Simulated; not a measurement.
**TiAl3: density, localisation and related maps**

```yaml
crystal:
  lattice:
    - [3.95567, -3.95567, 0.00000]
    - [3.95567, 3.95567, 0.00000]
    - [0.00000, 0.00000, 7.91134]
  atoms:
    - { symbol: Ti, position: [0.00000, 0.00894, 0.75000] }
    - { symbol: Ti, position: [0.50000, 0.50894, 0.75000] }
    - { symbol: Ti, position: [0.50000, 0.49106, 0.25000] }
    - { symbol: Ti, position: [0.00000, 0.99106, 0.25000] }
    - { symbol: Al, position: [0.50000, 0.00777, 0.75000] }
    - { symbol: Al, position: [0.00000, 0.50777, 0.75000] }
    - { symbol: Al, position: [0.00000, 0.49223, 0.25000] }
    - { symbol: Al, position: [0.50000, 0.99223, 0.25000] }
    - { symbol: Al, position: [0.25000, 0.25000, 0.00000] }
    - { symbol: Al, position: [0.75000, 0.75000, 0.00000] }
    - { symbol: Al, position: [0.25000, 0.25000, 0.50000] }
    - { symbol: Al, position: [0.75000, 0.75000, 0.50000] }
    - { symbol: Al, position: [0.75000, 0.25000, 0.00000] }
    - { symbol: Al, position: [0.25000, 0.75000, 0.00000] }
    - { symbol: Al, position: [0.75000, 0.25000, 0.50000] }
    - { symbol: Al, position: [0.25000, 0.75000, 0.50000] }
```

Space group Cmcm; a cell that goes back to a database of computed crystals (as listed there, or changed since), not necessarily the ambient phase; not relaxed (largest force 0.3 eV/Å); computed without spin polarisation.

Computed with DFT r2SCAN, scalar-relativistic, plane waves, PAW.

In a PAW calculation such maps are meaningful between the atoms, not at the nuclei.

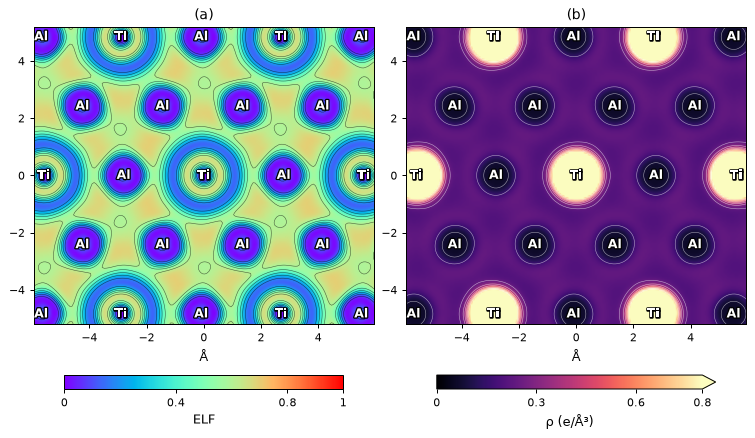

Figure 1. (a) electron localisation function; (b) valence pseudo-density on the (101̄) plane of the conventional cell.

What does the map show?

Answer.
- Atoms in the plane: Ti and Al.
- Ti–Al (2.77 Å): the density is about 0.22 e/Å³ at the midpoint; the ELF is about 0.35 at the midpoint.
- Al–Al (2.78 Å): ρ is about 0.23 e/Å³ halfway; the ELF peaks at about 0.70 between the atoms.
- Al–Al (2.82 Å): ρ at the midpoint is about 0.22 e/Å³; the ELF peaks at about 0.65 between the atoms.
- Ti–Al (2.82 Å): ρ is about 0.21 e/Å³ halfway; the ELF is about 0.35 at the midpoint.
- Between the atoms the lowest density in this plane is 0.2 e/Å³.
- The features right at Ti lie inside the PAW spheres, where the map follows smoothed inner orbitals and isn't to be read closely.

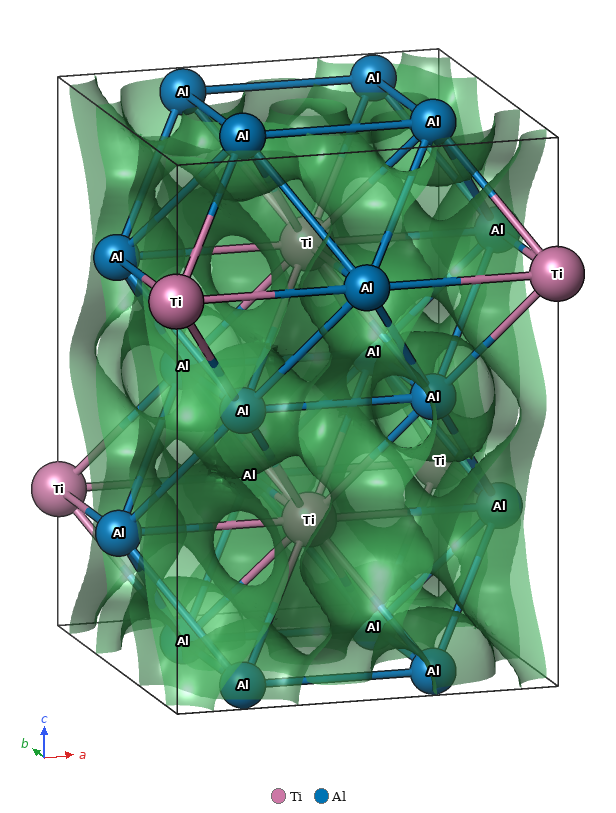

Figure 2. Isosurface of the electron localisation function at 0.55 (green), seen slightly off an axis. Only the valence region is drawn (cores and ρ < 0.01 e/Å³ removed). Sticks mark near contacts.

Describe the localisation domains.

Answer. At this value the surface marks out one network that runs through the whole crystal, counted in one cell of 16 atoms. Regions shared between cells count once.

Metal or insulator at this level of theory?

Answer. It is gapless in this calculation (a metal or semimetal).

Run time: the r2SCAN single point behind this (8 atoms in its input) took 46 s (wall time) on 2 threads of Intel Xeon Platinum 8488C (Sapphire Rapids), with a peak memory of 1 GiB. Command: `dft run input.yaml --threads 2 --pin off --max-ram 5120MiB --backend cpu --events-out ev --progress --plain --runs-dir out`. The host was shared, and the program was a development build.
